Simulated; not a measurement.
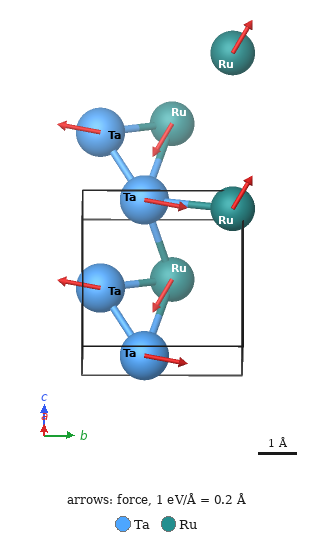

Starting geometry of crystalline TaRu (set up in P-1) with the computed forces as red arrows. Style: ball-and-stick. Shown: the cell of the calculation, repeated 1 × 1 × 2 with one cell outlined, from a free direction.

Case: a zone-boundary wave of random shape, sigma 0.25 Å; relaxed back.

Method: DFT r2SCAN, scalar-relativistic, plane waves, PAW. (plane-wave cutoff 500 eV; k-point mesh 10 × 8 × 8; occupations gaussian; smearing width 0.15 eV; no spin polarisation; cell and atoms relaxed; force threshold 0.01 eV/Å; at most 80 steps)

### Is this structure relaxed? If not, where do the atoms go?

It isn't relaxed: the largest force vector, on Ta atoms, is 5.95 eV/Å. The atoms end up moving mostly along the starting forces (cosine between the two patterns 0.92). The largest moves relative to the cell, 0.51 Å, are those of Ru atoms. Largest moves by element: Ru 0.51 Å, Ta 0.46 Å. Cell: a 3.394 → 3.032 Å (−10.7 %), b 4.304 → 4.567 Å (+6.1 %), c 4.304 → 4.568 Å (+6.1 %), α 90.0° → 84.1°. Volume +0.1 %. Some distances before and after: Ru–Ru 2.181 → 3.104 Å, Ta–Ta 2.671 → 3.396 Å, Ta–Ta 3.938 → 3.227 Å, Ta–Ta 2.260 → 2.891 Å. The space group (tolerance 0.01 Å) goes from P-1 (No. 2) to Cmmm (No. 65). After 8 accepted moves (10 points after the start) the energy has fallen by 1458 meV per atom. Largest force component: 5.1 eV/Å at the start, 0.0031 eV/Å at the end. Pressure: 37.73 GPa at the start and 0.01 GPa at the end. The line search rejected the trial step at point 5 of the run, counted from 0. At 1 point the geometry stayed and the basis and grid were re-selected for the new cell (energy shift of 0.4 meV per atom at most each time).

Cost: the r2SCAN cell relaxation behind this (4 atoms in its input) needed 6.6 min of wall time on one thread of AMD EPYC 9R45 (Zen 5), with a peak memory of 1 GiB. Command: `dft run input.yaml --threads 1 --pin off --max-ram 2560MiB --backend cpu --events-out ev --progress --plain --runs-dir out`. The host was shared, so the time is rough. The program was a development build.
